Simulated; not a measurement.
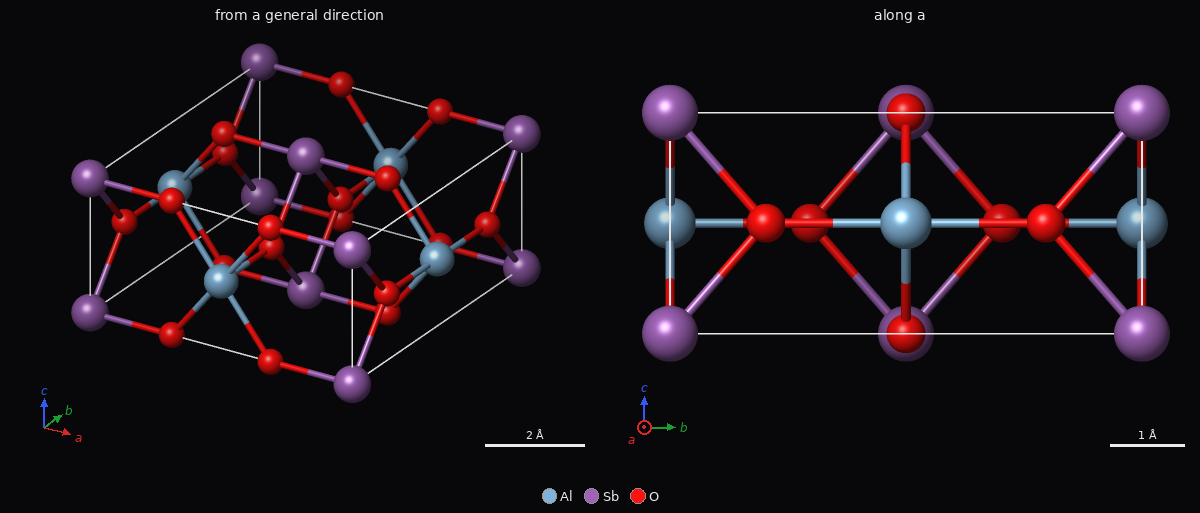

An orthographic ball-and-stick view of the structure, from a general direction and along the a axis. The frame is the conventional unit cell; atoms at its boundary are shown with their periodic copies.

Cell dimensions are a = 6.29 Å, b = 6.44 Å, c = 3.01 Å, α = 90.00°, β = 90.00°, γ = 90.00°.

The bonds drawn are Al–O up to 2.41 Å, O–Sb up to 2.49 Å (cut-off distances).

Q: Formula?

A: AlSbO4. The cell holds 2 Al, 2 Sb, 8 O, counting shared atoms by their share.

Q: Name the space group.

A: Cmmm (No. 65), with Al on 2c, Sb on 2a, O on 4g and O on 4j.

Q: How do the bonded atoms link up through the crystal?

A: The bonds build a three-dimensional framework.

The starting point was a structure listed in the Materials Project. The atoms were relaxed in a fixed cell with DFT PBE, scalar-relativistic, plane waves, PAW.

At this level of theory the cell isn't at rest (compressed, at 8 GPa), so its distances can differ from those at equilibrium, the more so the softer the solid.

Cost: the PBE relaxation behind this (6 atoms in its input) needed 30 s of wall time on one thread of Arm Neoverse V2. The command was `dft run input.yaml --threads 1 --pin off --max-ram 2560MiB --backend cpu --events-out ev --progress --plain --runs-dir out`. The host was shared, so the time is rough. The program was a development build.
